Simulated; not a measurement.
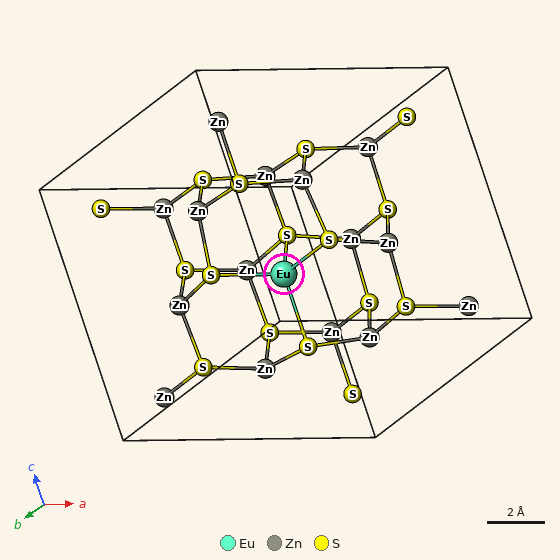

The crystal in a ball-and-stick representation, seen from a general direction. The supercell is outlined; an atom on or near a face, edge or corner is repeated at each equivalent position. The host is ZnS, in a cell of 32 sites, and the cell is neutral. A ring marks the defect's site.

Q: Name the defect and give its surroundings.

A: Europium on a zinc site (a substitutional impurity). It is bonded to four S in a tetrahedral arrangement at about 2.7 Å.

The atoms were relaxed in the host's cell with the program, DFT PBE+U, scalar-relativistic, plane waves, PAW.

Run time: the PBE+U relaxation behind this (32 atoms in its input) took 75 s of wall time on 8 threads of Arm Neoverse V1, with a peak memory of 2.5 GiB. The machine was shared with other jobs. The program was a development build.
